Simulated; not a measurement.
# Run report: Al17N16, nudged elastic band (part 3 of 3)

Al17N16 (defect cell, 33 atoms in the cell); DFT PBE, scalar-relativistic, plane waves, PAW, no spin polarisation; cutoff 420 eV, 2×2×2 k-mesh, Gaussian smearing of 0.02 eV. The structure derives from a Materials Project entry. It belongs to a series of runs on one base structure; here: climbing-image band for the jump of Al by 2.51 A.

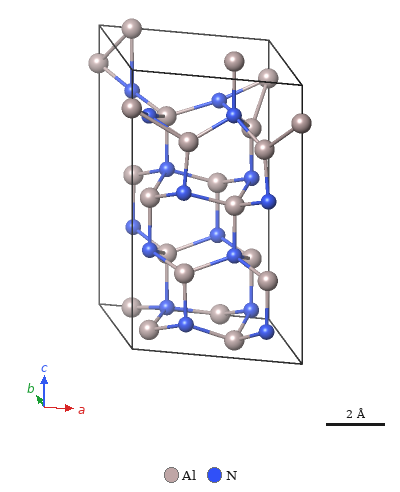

The structure as given in the input (ball-and-stick view of the cell of the calculation, seen slightly off an axis). An atom can appear more than once, as a periodic image.

### Output, continued
```
  k-point 2: bands = ["-7.4709", "-7.0644", "-6.6376", "-6.4069", "-6.2920", "-6.2626", "-6.2137", "-5.9436", "-5.7043", "-5.5726", "-5.4803", "-5.3923", "-5.3835", "-5.2324", "-5.0326", "-4.9769", "1.4088", "1.7274", "1.9856", "2.3216", "2.3667", "2.4218", "2.5168", "2.7839", "2.8905", "3.0581", "3.1424", "3.1605", "3.2723", "3.3229", "3.6009", "3.6389", "3.7282", "3.8706", "3.9870", "4.2372", "4.3514", "4.3838", "4.4033", "4.5144", "4.7633", "4.9074", "5.2610", "5.3684", "5.5063", "5.5672", "5.6278", "5.7177", "5.7945", "5.8267", "5.8815", "5.9363", "5.9926", "6.2075", "6.2367", "6.3418", "6.3823", "6.5557", "6.6092", "6.7664", "6.8214", "6.9554", "7.0436", "7.2560", "10.1249", "11.3198", "11.7965", "12.0116", "12.4200", "13.1067", "13.5079", "13.5383", "13.7769", "13.8243", "13.9856", "14.1147", "14.1332", "14.5307", "14.5545", "14.8132", "14.9204", "15.1431", "15.1695", "15.4459", "15.7184", "15.8905", "16.0730", "16.2234", "16.2995", "16.3914", "16.5071", "16.6985", "16.7693", "16.8224", "16.8591", "17.2494", "17.3319", "17.4378", "17.9057"]
  k-point 7: bands = ["-7.4308", "-6.9273", "-6.8456", "-6.7732", "-6.2665", "-6.0441", "-5.8791", "-5.7743", "-5.7579", "-5.7085", "-5.5759", "-5.4336", "-5.2985", "-5.2435", "-5.0697", "-5.0502", "1.4374", "1.7749", "2.1022", "2.3591", "2.4050", "2.5473", "2.5845", "2.6189", "2.7051", "2.7209", "2.7942", "2.8099", "3.3356", "3.6477", "3.8082", "3.9703", "4.0887", "4.1398", "4.1582", "4.2333", "4.3012", "4.4437", "4.6096", "4.7196", "4.7754", "4.8628", "4.8916", "4.9271", "5.0234", "5.3056", "5.3196", "5.4481", "5.4937", "5.8636", "5.9714", "6.1135", "6.2542", "6.3707", "6.3987", "6.4587", "6.5866", "6.5997", "6.6709", "6.7674", "6.9226", "6.9269", "6.9868", "7.1894", "10.1168", "11.3554", "11.8932", "11.9915", "12.3286", "13.1596", "13.3215", "13.5074", "13.7061", "14.0629", "14.0920", "14.1508", "14.4528", "14.6042", "14.6110", "14.7065", "14.8580", "14.9207", "15.2500", "15.4031", "15.5903", "15.7839", "15.9001", "15.9892", "16.1642", "16.4722", "16.6173", "16.6838", "16.7586", "16.8797", "17.0996", "17.1854", "17.2553", "17.3607", "17.8026"]
this run last wrote the band of iteration 24 to [file]
--- NEB band (5 images, 24 band iterations, 573 SCF iterations) ---
  forward barrier  = 1.890452 eV
  backward barrier = 1.890451 eV
  lagrangian_above_aufbau_ev (what the smearing adds, to first order; not taken off the barriers): saddle image -0.000002 eV, end points -0.000000 and -0.000000 eV
  climbing image's point = of an order that was not read
  energies are F+E_penalty+E_count in eV, relative to image 0
  image     s (Å)  Δ vs image 0  max|band force component| (eV/Å)
      0    0.0000      0.000000                                 —
      1    1.3766      0.489012                          4.077e-2
      2    2.7537      0.410434                          1.614e-2
  *   3    4.1311      1.890452                          5.729e-3
      4    5.3786      0.000001                                 —
  climbing-image geometry (image 3):
  cell:  # Å, volume = 340.6446 Å³
    - [3.1302084199, -5.4216800216, 0.0]
    - [-6.2604168399, 0.0, 0.0]
    - [0.0, 0.0, -10.0360866438]
  atoms:
    - { symbol: Al, position: [0.3289423906547601, 0.16420703521554164, 0.25909774650552997] }
    - { symbol: Al, position: [0.33797891739280056, 0.1686265701862527, 0.7461884536036839] }
    - { symbol: Al, position: [0.8365138537915008, 0.16550592615019766, 0.2578067143313282] }
    - { symbol: Al, position: [0.8337552911351075, 0.1693016836132712, 0.745116511083108] }
    - { symbol: Al, position: [0.3327780051335631, 0.6661040512980476, 0.2852754348518857] }
    - { symbol: Al, position: [0.3381819389320497, 0.668853748432863, 0.7601404790108185] }
    - { symbol: Al, position: [0.8366828181603647, 0.6705622362000053, 0.2578230487338108] }
    - { symbol: Al, position: [0.833530390709764, 0.6640576005476237, 0.745160628940503] }
    - { symbol: Al, position: [0.21856142700980924, 0.41333207296157093, -0.015625422309498795] }
    - { symbol: Al, position: [0.16691125267293688, 0.3313043852883639, 0.5098259734540511] }
    - { symbol: Al, position: [0.6637783502322646, 0.3317428210627617, -0.0036611009852807715] }
    - { symbol: Al, position: [0.667853452494126, 0.33370749333386923, 0.4979934590470785] }
    - { symbol: Al, position: [0.21630146689456298, 0.8027718328249559, -0.015453330075468943] }
    - { symbol: Al, position: [0.16688130832315773, 0.8350608552769381, 0.5098572236375581] }
    - { symbol: Al, position: [0.5857592950506283, 0.7934633320669312, -0.016637724503919756] }
    - { symbol: Al, position: [0.671263340183394, 0.8354073502826935, 0.5085547968694529] }
    - { symbol: N, position: [0.3218405504989682, 0.1606590480648859, 0.05890968962067485] }
    - { symbol: N, position: [0.34052676838714424, 0.16998834218061545, 0.5596882103848744] }
    - { symbol: N, position: [0.8361694375777385, 0.16181682116837554, 0.058702619134770144] }
    - { symbol: N, position: [0.8317912724997385, 0.1701295043085487, 0.5585242057801618] }
    - { symbol: N, position: [0.3267045125554807, 0.6630738737399803, 0.10833513564799524] }
    - { symbol: N, position: [0.3356926141870457, 0.6675848601882572, 0.5639660244506708] }
    - { symbol: N, position: [0.8372012777168618, 0.6741775943866997, 0.05867910190754842] }
    - { symbol: N, position: [0.8317364093012414, 0.6612081308824354, 0.558562972706722] }
    - { symbol: N, position: [0.16364309191042276, 0.32571154859790363, 0.3224092073868111] }
    - { symbol: N, position: [0.15906500348291008, 0.3169483881625067, 0.8007759166804302] }
    - { symbol: N, position: [0.6669087228809857, 0.3332312825360743, 0.30562070073660397] }
    - { symbol: N, position: [0.6692204002383373, 0.33438777580167206, 0.8087068367832555] }
    - { symbol: N, position: [0.1637316552238276, 0.8374348742611011, 0.32245608813191196] }
    - { symbol: N, position: [0.15887311103628327, 0.841385430758775, 0.8008089265270854] }
    - { symbol: N, position: [0.6747137336668104, 0.8370595841888053, 0.3203229460294026] }
    - { symbol: N, position: [0.6899535072381753, 0.8449387701047106, 0.7998053252321138] }
    - { symbol: Al, position: [-0.002892443797759603, -0.0014861121982329883, 1.019320091064328] }
```

### The last band as extended XYZ (Å, eV, eV/Å)
```
33
Lattice="3.1302 -5.4217 0.0000 -6.2604 0.0000 0.0000 0.0000 0.0000 -10.0361" Properties=species:S:1:pos:R:3:forces:R:3 image=0 energy=-15315.42772
Al    0.0084   -1.8355   -2.6294   -0.0034  -0.0052  -0.0007
Al    0.0555   -1.9793   -7.3644    0.0002   0.0025   0.0045
Al    1.5437   -4.5064   -2.6264   -0.0028   0.0013  -0.0029
Al    1.3939   -4.4201   -7.3166    0.0090   0.0037   0.0044
Al   -3.1282   -1.8088   -2.5321    0.0056  -0.0013  -0.0018
Al   -3.1399   -1.8014   -7.4711    0.0019  -0.0033  -0.0016
Al   -1.5359   -4.5117   -2.6307    0.0033   0.0054  -0.0023
Al   -1.3869   -4.4797   -7.3624   -0.0090  -0.0004   0.0023
Al   -1.4931   -0.8748   -0.2574   -0.0029  -0.0039  -0.0066
Al   -1.5685   -0.9195   -4.9948   -0.0008   0.0017  -0.0026
Al   -0.0046   -3.6121   -0.1319   -0.0025   0.0010  -0.0009
Al    0.0166   -3.6240   -4.9835    0.0042   0.0013  -0.0016
Al   -4.7495   -0.8726   -0.2211    0.0050  -0.0028  -0.0019
Al   -4.6709   -0.9180   -5.0047    0.0019  -0.0038  -0.0052
Al   -3.1193   -3.6935   -0.2620    0.0018   0.0050  -0.0057
Al   -3.1184   -3.6039   -4.9952   -0.0043   0.0026  -0.0054
N     0.0160   -1.8961   -0.7907   -0.0016  -0.0095   0.0009
N     0.0083   -1.8236   -5.5279    0.0034   0.0024  -0.0018
N     1.4854   -4.4735   -0.7796   -0.0086   0.0050  -0.0052
N     1.5800   -4.5271   -5.4879   -0.0014  -0.0010   0.0015
N    -3.1229   -1.8126   -0.5976    0.0023  -0.0003   0.0022
N    -3.1173   -1.8146   -5.5713   -0.0037   0.0012   0.0007
N    -1.4791   -4.4885   -0.7925    0.0072   0.0063  -0.0001
N    -1.5466   -4.5175   -5.5263    0.0014  -0.0036  -0.0012
N    -1.5717   -0.9147   -3.1082    0.0005  -0.0007   0.0029
N    -1.5188   -0.8798   -7.9564   -0.0039  -0.0026   0.0047
N     0.0017   -3.6150   -3.1789   -0.0015   0.0001   0.0020
N    -0.0211   -3.6019   -8.2225    0.0014  -0.0019  -0.0015
N    -4.6795   -0.9133   -3.1286   -0.0007  -0.0009   0.0037
N    -4.7317   -0.8821   -8.0252   -0.0017  -0.0001   0.0090
N    -3.1243   -3.6039   -3.1080   -0.0004  -0.0004   0.0042
N    -3.1273   -3.6660   -7.9515   -0.0015   0.0018   0.0095
Al   -0.0228    0.0158   -8.6590    0.0014   0.0005  -0.0034
33
Lattice="3.1302 -5.4217 0.0000 -6.2604 0.0000 0.0000 0.0000 0.0000 -10.0361" Properties=species:S:1:pos:R:3:forces:R:3 image=2 energy=-15315.01729
Al    0.0011   -1.7741   -2.5171    0.0022  -0.0029  -0.0479
Al    0.0040   -1.8949   -7.4103   -0.0017   0.0440  -0.0352
Al    1.6098   -4.5613   -2.5052   -0.0203   0.0174  -0.0473
Al    1.4895   -4.4740   -7.3876    0.0570  -0.0281  -0.0555
Al   -3.1264   -1.8120   -2.9578   -0.0009   0.0033   0.0624
Al   -3.1308   -1.8248   -7.9180    0.0020  -0.0020   0.2106
Al   -1.6040   -4.5594   -2.4980    0.0189   0.0139  -0.0503
Al   -1.4821   -4.4740   -7.3834   -0.0492  -0.0264  -0.0504
Al   -1.8147   -1.0786   -0.1373   -0.0704  -0.0828   0.2393
Al   -1.5606   -0.9156   -5.1145    0.0105   0.0154   0.0031
Al    0.0093   -3.6091    0.0329   -0.0063   0.0113   0.0223
Al    0.0028   -3.6238   -4.8778    0.0014   0.0006  -0.0772
Al   -4.4388   -1.0942   -0.1322    0.0773  -0.0690   0.2312
Al   -4.6951   -0.9153   -5.1101   -0.0101   0.0145   0.0032
Al   -3.1372   -3.2705   -0.1349   -0.0031   0.0702   0.2474
Al   -3.1277   -3.6271   -5.1005    0.0012  -0.0123   0.0101
N    -0.0002   -1.7075   -0.5440    0.0026  -0.0182  -0.0130
N     0.0031   -1.8659   -5.5771   -0.0013   0.0158  -0.0154
N     1.6635   -4.5819   -0.5200   -0.0379   0.0361  -0.0351
N     1.5257   -4.5044   -5.5581    0.0158  -0.0027  -0.0299
N    -3.1210   -1.7743   -1.2037   -0.0026   0.0091   0.0974
N    -3.1282   -1.8181   -5.7632    0.0002  -0.0011   0.0936
N    -1.6544   -4.5776   -0.5113    0.0278   0.0272  -0.0308
N    -1.5202   -4.5045   -5.5547   -0.0169  -0.0028  -0.0267
N    -1.5120   -0.8915   -3.2448   -0.0091   0.0084   0.0216
N    -1.4082   -0.8080   -8.0950   -0.0540  -0.0435   0.0677
N     0.0028   -3.6318   -2.9664   -0.0007   0.0088  -0.0527
N     0.0023   -3.6204   -8.0902    0.0012  -0.0024  -0.0045
N    -4.7429   -0.8914   -3.2380    0.0099   0.0056   0.0212
N    -4.8442   -0.8064   -8.0879    0.0496  -0.0398   0.0617
N    -3.1272   -3.6766   -3.2197   -0.0021   0.0094   0.0224
N    -3.1248   -3.7962   -8.0519    0.0011   0.0472   0.0137
Al    0.0083    0.0289   -9.0729    0.0078  -0.0241  -0.8569
33
Lattice="3.1302 -5.4217 0.0000 -6.2604 0.0000 0.0000 0.0000 0.0000 -10.0361" Properties=species:S:1:pos:R:3:forces:R:3 image=4 energy=-15315.42772
Al   -0.0002   -1.7448   -2.7301    0.0001  -0.0057  -0.0019
Al   -0.0003   -1.8355   -7.5137   -0.0023  -0.0036  -0.0052
Al    1.6260   -4.5660   -2.7664   -0.0048   0.0006  -0.0066
Al    1.5496   -4.5230   -7.5038    0.0011   0.0015  -0.0026
Al   -3.1305   -1.8021   -2.6409   -0.0004   0.0027  -0.0009
Al   -3.1301   -1.8263   -7.4925    0.0033  -0.0030  -0.0016
Al   -1.6281   -4.5670   -2.7710    0.0052   0.0009  -0.0057
Al   -1.5501   -4.5231   -7.5042    0.0001   0.0050  -0.0054
Al   -1.6864   -1.0377    0.1627    0.0023   0.0011   0.0045
Al   -1.5854   -0.9251   -5.1384   -0.0062   0.0004  -0.0007
Al    0.0002   -3.6032    0.0559   -0.0019  -0.0033  -0.0016
Al   -0.0003   -3.6170   -5.0412    0.0016  -0.0055  -0.0018
Al   -4.5730   -1.0387    0.1646   -0.0049   0.0076   0.0023
Al   -4.6752   -0.9257   -5.1398    0.0064  -0.0002  -0.0023
Al   -3.1310   -3.4172    0.2105    0.0077  -0.0060   0.0044
Al   -3.1308   -3.5901   -5.1354   -0.0003   0.0030  -0.0029
N     0.0005   -1.7650   -0.4982   -0.0009   0.0014   0.0090
N    -0.0004   -1.8258   -5.6376   -0.0011   0.0001   0.0037
N     1.6089   -4.5463   -0.4294   -0.0041   0.0021   0.0047
N     1.5522   -4.5179   -5.6173   -0.0004  -0.0008   0.0029
N    -3.1298   -1.7827   -0.6954   -0.0010  -0.0021  -0.0015
N    -3.1298   -1.8090   -5.6880   -0.0007   0.0013   0.0020
N    -1.6083   -4.5463   -0.4244    0.0008   0.0022   0.0095
N    -1.5530   -4.5179   -5.6171   -0.0005   0.0002   0.0042
N    -1.6341   -0.9619   -3.2998   -0.0090  -0.0034   0.0009
N    -1.5751   -0.9190   -8.0370    0.0037  -0.0017  -0.0018
N    -0.0010   -3.6234   -3.1066    0.0009  -0.0021   0.0022
N     0.0001   -3.6293   -8.0803   -0.0008   0.0038   0.0007
N    -4.6267   -0.9633   -3.3015    0.0090  -0.0031  -0.0001
N    -4.6856   -0.9194   -8.0353   -0.0025  -0.0030  -0.0012
N    -3.1315   -3.5232   -3.2886    0.0000   0.0099  -0.0052
N    -3.1306   -3.6319   -7.9969   -0.0016   0.0007   0.0016
Al    0.0023    0.0277  -11.1680    0.0011  -0.0010  -0.0034
```

### Key numbers

| quantity | value |
| --- | --- |
| outcome | converged |
| highest image above the start | 1.891 eV |
| highest image above the end | 1.891 eV |
| electrons treated | 131 |
| hardware | 4 threads of Arm Neoverse V1, 24 GiB of memory available, shared host |
| wall time | 7.4 min (CPU time 21 min) |
| peak memory | 1.7 GiB |

The cell holds an odd number of electrons but the run has no spin polarisation. The k-point mesh may be coarse for a cell of this size, so the results may not be converged. Whether the highest image is a saddle point, and of what order, was not checked.
